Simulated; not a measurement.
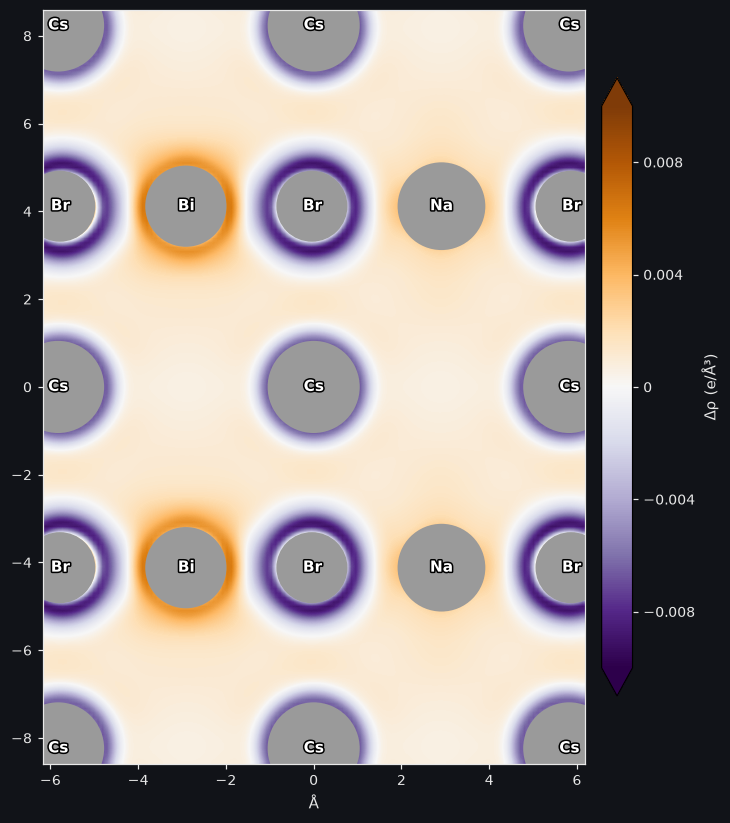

Cs2NaBiBr6: difference of two self-consistent densities at the same geometry, ρ(LDA) − ρ(PBE), on the (011) plane of the conventional cell. Grey discs cover the cores, where the PAW densities can't be compared. Cores are masked to 1.0 Å (Cs), 1.0 Å (Na), 0.9 Å (Bi) and 0.8 Å (Br).

Space group Fm-3m. Spin-orbit coupling, left out here, splits and shifts the levels of such heavy elements, by tenths of an eV up to several eV. The cell comes from a database of computed structures, not from a measurement.

Both runs: unnamed code, scalar-relativistic, plane waves and PAW, same cutoff, k-points and PAW files (made with PBE).

**How does the change of level move the electrons?**

Against PBE, and outside the masked cores, the largest gain lies at the edge of the masked core of Bi, and the largest loss, 0.009 e/Å³, lies 1.0 Å from a bromine nucleus. Bader charges are Cs +0.88, Na +0.86, Bi +1.46 and Br −0.68 e with PBE and Cs +0.86, Na +0.85, Bi +1.39 and Br −0.66 e with LDA. At this volume the pressure is 0 GPa with PBE and −2 GPa with LDA. The gap on the mesh is 3.04 eV with PBE and 2.87 eV with LDA.

Run times: 25 s (LDA) and 28 s (base cell), on 2 threads of Arm Neoverse V2, on a shared host.
